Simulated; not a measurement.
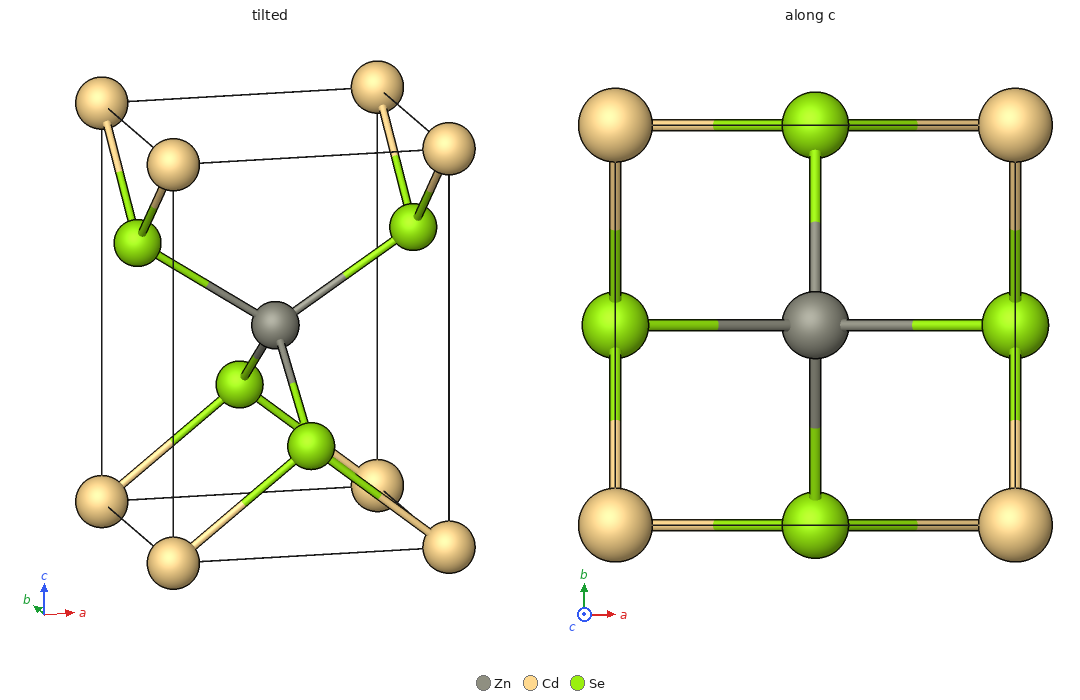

A ball-and-stick rendering, viewed slightly off an axis and along the c axis. Atoms at the boundary of the conventional unit cell (the box) are drawn once for each face, edge or corner they touch.

ZnCdSe$_{2}$, space group P-4m2 (No. 115), a = 4.150 Å, b = 4.150 Å, c = 5.957 Å, α = 90.00°, β = 90.00°, γ = 90.00°. It goes back to a structure listed in the Materials Project. Earlier steps of the study may have refined or changed the cell and positions. The program was used for an electronic-structure calculation on it.

This one geometry was computed with an electronic-structure code (DFT, plane waves, PAW) at three levels of theory: r2SCAN, HSE06 and PBE. It was relaxed beforehand with r2SCAN.

> Which level gives the highest pressure at this volume, and what does that say about its equilibrium volume?

Highest: PBE (1.8 GPa), which points to the largest equilibrium volume. Lowest, with the smallest volume: r2SCAN (0.0 GPa). Levels within 0.5 GPa of each other can't be told apart.

> How does the band gap change with the level of theory?

PBE: a gap of 0.79 eV, direct; r2SCAN: a gap of 1.30 eV, direct; HSE06: a gap of 1.81 eV, direct.

> Collect the results in a table.

| level | cutoff (eV) | k-mesh of the run's cell | gap (eV) | pressure (GPa) |
| --- | --- | --- | --- | --- |
| r2SCAN | 500 | 6×6×4 | 1.30 | 0.0 |
| HSE06 | 420 | 4×4×4 | 1.81 | 0.7 |
| PBE | 420 | 6×6×4 | 0.79 | 1.8 |

Gaps are taken on the k-mesh or band path of each run.

Wall-clock times with 4 atoms in the input: PBE single point, 7.1 s; r2SCAN single point, 17 s; HSE06 single point, 3.3 min. They ran on 4 threads of Intel Xeon at 2.5 GHz (Skylake/Cascade Lake). Launch command: `dft run input.yaml --threads 4 --pin off --max-ram 4608MiB --backend cpu --events-out ev --progress --plain --runs-dir out`. This isn't a like-for-like benchmark. The hosts were shared, and the program was a development build.
